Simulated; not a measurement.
## A series of single points on Al₂Cu

System: Al₂Cu (C2/c, 6 atoms in the cell).
Method: DFT PBE, scalar-relativistic, plane waves, PAW, no spin polarisation.

The 8 runs differ only in the geometry, by a shift of atoms along one path in a fixed cell. The shift s is measured from run 5: Cu6 moves along the Cartesian direction (−1.00, 0.00, 0.00), and Al1, Al2, Al3, Al4 and Cu5 with it in fixed proportion. The structure derives from an entry of the Crystallography Open Database.

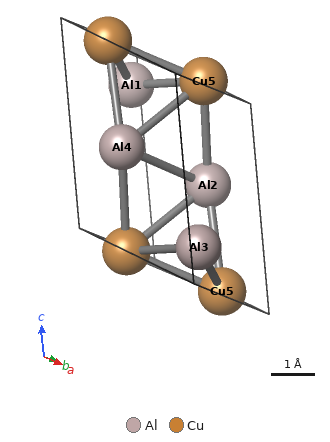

Figure 1. The structure of run 5 (ball-and-stick view of the cell of the calculation, seen at an oblique angle; atoms are numbered from 1 in the order of the input).

### Input of run 5
```yaml
crystal:
  lattice:
    - [-3.0261888817, 3.0261888817, 2.4416174502]
    - [3.0261888817, -3.0261888817, 2.4416174502]
    - [3.0261888817, 3.0261888817, -2.4416174502]
  atoms:
    - { symbol: Al, position: [0.1553165009, 0.6553165009, 0.8174423684] }
    - { symbol: Al, position: [0.6553165009, 0.8378741325, 0.5] }
    - { symbol: Al, position: [0.8446834991, 0.3446834991, 0.1825576316] }
    - { symbol: Al, position: [0.3446834991, 0.1621258675, 0.5] }
    - { symbol: Cu, position: [0.75, 0.7574350944, 0.0074350944] }
    - { symbol: Cu, position: [0.25, 0.2425649056, -0.0074350944] }
basis:
  ecutwfc: 420
kpoints:
  mp_grid: { grid: [12, 12, 12] }
hamiltonian:
  xc: pbe
scf:
  occupations: { method: gaussian, width: 0.15 }
output:
  forces: true
  stress: true
  eigenvalues: true
```

Command:
```bash
dft run input.yaml --threads 2 --pin off --max-ram 5120MiB --backend cpu --events-out ev --progress --plain --runs-dir out
```

Run 2 differs from it as follows:
```diff
-    - { symbol: Al, position: [0.1553165009, 0.6553165009, 0.8174423684] }
-    - { symbol: Al, position: [0.6553165009, 0.8378741325, 0.5] }
-    - { symbol: Al, position: [0.8446834991, 0.3446834991, 0.1825576316] }
-    - { symbol: Al, position: [0.3446834991, 0.1621258675, 0.5] }
-    - { symbol: Cu, position: [0.75, 0.7574350944, 0.0074350944] }
-    - { symbol: Cu, position: [0.25, 0.2425649056, -0.0074350944] }
+    - { symbol: Al, position: [0.1632607619, 0.6632607619, 0.8174423684] }
+    - { symbol: Al, position: [0.6632607619, 0.8458183935, 0.5] }
+    - { symbol: Al, position: [0.8367392381, 0.3367392381, 0.1825576316] }
+    - { symbol: Al, position: [0.3367392381, 0.1541816065, 0.5] }
+    - { symbol: Cu, position: [0.75, 0.7400865408, -0.0099134592] }
+    - { symbol: Cu, position: [0.25, 0.2599134592, 0.0099134592] }
```

### Results, with one run withheld

| run | shift s of Cu6 (Å) | free energy per atom, from the lowest run given (meV) | pressure (GPa) | force along the path (eV/Å) |
| --- | --- | --- | --- | --- |
| 1 | −0.1650 | 11.69 | 0.36 | 1.192 |
| 2 | −0.1050 | ? | ? | ? |
| 3 | −0.0300 | 0.00 | 0.08 | −0.148 |
| 4 | −0.0150 | 0.55 | 0.09 | −0.296 |
| 5 | 0.0000 | 1.48 | 0.12 | −0.444 |
| 6 | 0.0300 | 4.44 | 0.19 | −0.741 |
| 7 | 0.0450 | 6.48 | 0.24 | −0.891 |
| 8 | 0.0600 | 8.89 | 0.29 | −1.041 |

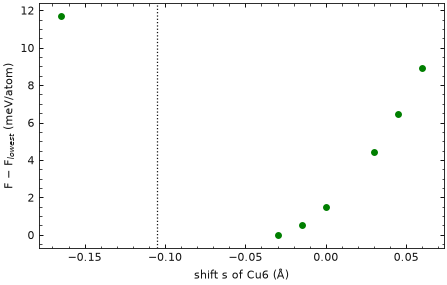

Figure 2. Free energy per atom of the runs given; the dotted line marks run 2.

Estimate the energy of run 2 from the others.

A cubic polynomial in the coordinate, fitted to the 7 runs given, misses them by under 0.01 meV per atom. With x = s + 0.0107, it reads F = 0.77996 + 56.376 x + 824.63 x² + 6.6255 x³ (meV per atom). At run 2 it gives 2.79 meV per atom, and the run itself gives 2.77. The slope of the fit gives a force −dF/ds of 0.594 eV/Å along the path (summed over the atoms that move), and the printed forces give 0.592 eV/Å. The fit has its minimum at s = −0.0449 Å.

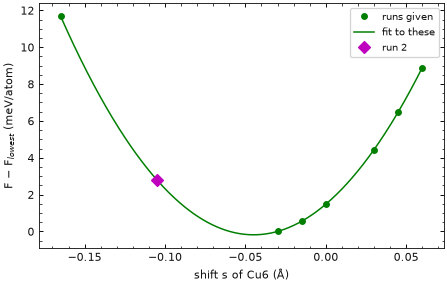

Figure 3. The fit and the withheld run.

### Output, shortened to warnings, some set-up lines, iterations and results (run 2)
```
Basis set: ecut = 420 eV, 1713 PW (Γ), exchange–correlation on 72×72×72 points (8 copies of the dense FFT grid, shifted against one another)
Symmetry: 4 space group operations
k-points: 476 of 1728
Initial density: superposition of atomic densities (neutral atoms: chi_scale 0, normalization atom), corrected by the library's trained network
[...]
SCF iter   1: F=—  HF=-15401.324411 eV  |F-HF|=—  |Δ(HF+E_count)|=         —  Δρ=4.94e-3  dr2=1.80e-2  ethr=1.77e-3  ⟨swp⟩=7.6  Hψ=72303  notcnv=0
SCF iter   2: F=—  HF=-15401.323393 eV  |F-HF|=—  |Δ(HF+E_count)|=   1.02e-3  Δρ=1.23e-3  dr2=1.29e-3  ethr=3.61e-5  ⟨swp⟩=2.5  Hψ=24694  notcnv=0  defer=2
SCF iter   3: F=—  HF=-15401.323038 eV  |F-HF|=—  |Δ(HF+E_count)|=   3.55e-4  Δρ=8.31e-4  dr2=1.10e-3  ethr=2.59e-6  ⟨swp⟩=2.2  Hψ=22514  notcnv=0  defer=2
SCF iter   4: F=—  HF=-15401.322908 eV  |F-HF|=—  |Δ(HF+E_count)|=   1.29e-4  Δρ=2.47e-4  dr2=1.19e-4  ethr=2.20e-6  ⟨swp⟩=2.3  Hψ=20843  notcnv=0  defer=2
SCF iter   5: F=—  HF=-15401.322889 eV  |F-HF|=—  |Δ(HF+E_count)|=   1.89e-5  Δρ=8.38e-5  dr2=4.67e-6  ethr=2.38e-7  ⟨swp⟩=2.1  Hψ=19545  notcnv=0  defer=2
SCF iter   6: F=—  HF=-15401.322890 eV  |F-HF|=—  |Δ(HF+E_count)|=   6.12e-7  Δρ=9.26e-6  dr2=8.44e-8  ethr=2.00e-10  ⟨swp⟩=6.6  Hψ=74945  notcnv=0
SCF iter   7: F=-15401.322890 eV  HF=-15401.322890 eV  |F-HF|=2.27e-8  |Δ(HF+E_count)|=   4.40e-9  Δρ=5.66e-6  dr2=1.86e-8  ethr=1.69e-10  ⟨swp⟩=2.0  Hψ=48683  notcnv=0
SCF 1 converged in 7 iterations: F = -15401.322890 eV  dr2 = 1.86e-8
SCF converged after 7 iterations
Free energy (F): -15401.322890 eV
Harris-Foulkes:  -15401.322890 eV  (|F-HF|=2.27e-8)
Internal energy: -15401.299714 eV  (E = F + TS)
E sigma→0 (E₀):  -15401.311302 eV
Entropy (-TS):   -0.023176 eV (-3.863 meV/atom)
Fermi energy:    10.339132 eV
--- Per-component energies (eV) ---
  E_band       = -931.043463
  E_kinetic    = 691.003669
  E_local      = -12425.816570  (includes V_loc(G=0)·N_el)
  E_nonlocal   = 809.221083
  E_hartree    = 5622.640232
  E_xc         = -340.083097
  E_vxc        = -349.771262  (∫ρ·V_xc dr)
  E_paw        = -5185.461145  (= ΣΔE_a)
  E_vpaw       = -900.942958  (= ΣTr[D̂ρ^β])
  E_aug_tail   = 0.000580  (compensation charges beyond the density's cutoff)
  E_ewald      = -4572.804467
  E_smearing   = -0.023176  (= −TS)
  E_closure    = -0.000000  (closes the sum)
  Σ components = -15401.322890   (vs F -15401.322890, Δ=0.00e0)
--- Forces (eV/Å), atoms counted from 1 ---
  atom   1  Al    -0.02250148    -0.00875413    -0.04125770
  atom   2  Al     0.02250148    -0.00875413    -0.04125770
  atom   3  Al     0.02250148     0.00875413     0.04125770
  atom   4  Al    -0.02250148     0.00875413     0.04125770
  atom   5  Cu     0.26564567     0.00000000     0.00000000
  atom   6  Cu    -0.26564567     0.00000000     0.00000000
  max |Σ_I F_I| component: 0.00e0 eV/Å
--- Stress (GPa, compression-positive) ---
        0.301536       0.000000       0.000000
        0.000000       0.215935       0.472890
        0.000000       0.472890      -0.076165
  P = ⅓ Tr σ = 0.1471 GPa (1.471 kbar)
```

Cost: 8 timed runs behind this (PBE single point; inputs of 6 atoms) took 38 to 39 s of wall time each (median 39 s), on 2 threads of Arm Neoverse V2. The hosts were shared with other jobs. The program was a development build.
